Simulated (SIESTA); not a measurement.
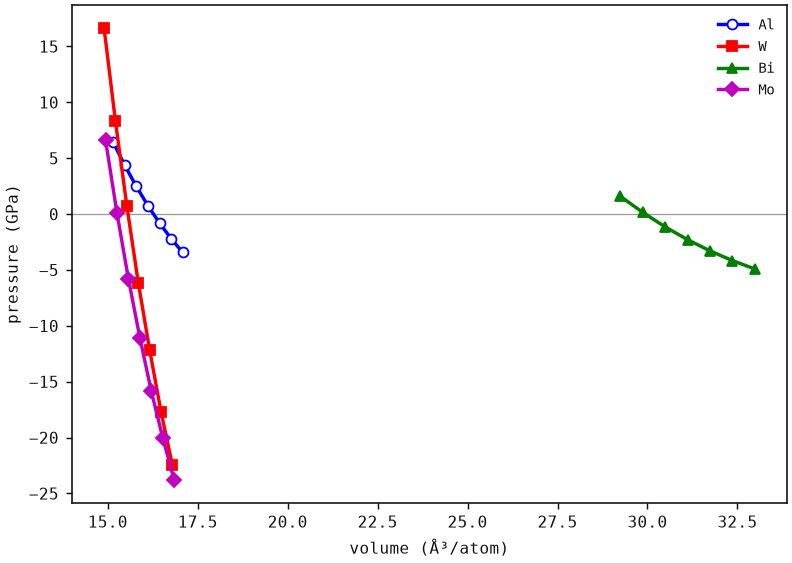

The picture above shows the pressure against volume, with one curve for each element, for Al, Bi, Mo and W (all in space group Im-3m (No. 229)).

Calculation (SIESTA 5.4.2): DFT in numerical atomic orbitals with pseudopotentials, no spin polarisation; energies at scaled volumes of the given cell, shape and fractions fixed, counted from the fit's minimum, third-order Birch-Murnaghan fit. Level: LDA.

- occupations: Fermi–Dirac
- smearing width: 0.05 eV
- potentials: PseudoDojo 0.4 standard, converted to PSML, two zetas on semicore shells

Settings that differ: Al: k mesh 12×12×12; W: k mesh 12×12×12; Bi: k mesh 9×9×9; Mo: k mesh 12×12×12.

Order the curves by fitted equilibrium volume, smallest first.

Mo 15.259, W 15.560, Al 16.265, Bi 29.929 Å³/atom.

Order the curves by fitted bulk modulus, smallest first.

Bi 65.4, Al 78.2, Mo 297.6, W 348.8 GPa.

Keep in mind: mulliken charges mean little with such far-reaching orbitals; short basis over semicore shells (W); spin-orbit coupling left out, heavy elements (Bi).

The computed values:

Al:
```csv
volume (Å³/atom),pressure (GPa)
15.15,6.43
15.47,4.36
15.79,2.47
16.12,0.75
16.44,-0.81
16.76,-2.20
17.08,-3.44
```

W:
```csv
volume (Å³/atom),pressure (GPa)
14.90,16.65
15.21,8.29
15.53,0.71
15.85,-6.14
16.16,-12.18
16.48,-17.72
16.80,-22.50
```

Bi:
```csv
volume (Å³/atom),pressure (GPa)
29.25,1.57
29.87,0.14
30.49,-1.16
31.12,-2.30
31.74,-3.30
32.36,-4.17
32.98,-4.92
```

Mo:
```csv
volume (Å³/atom),pressure (GPa)
14.94,6.60
15.26,0.08
15.57,-5.80
15.89,-11.06
16.21,-15.86
16.53,-20.01
16.85,-23.80
```

Time and hardware: 4 timed runs behind this (LDA equation of state) took 88 s to 14 min of wall time each, on one thread of Arm Neoverse V1 or Intel Xeon at 2.5 GHz (Skylake/Cascade Lake). The hosts were shared with other jobs, which can slow a run.
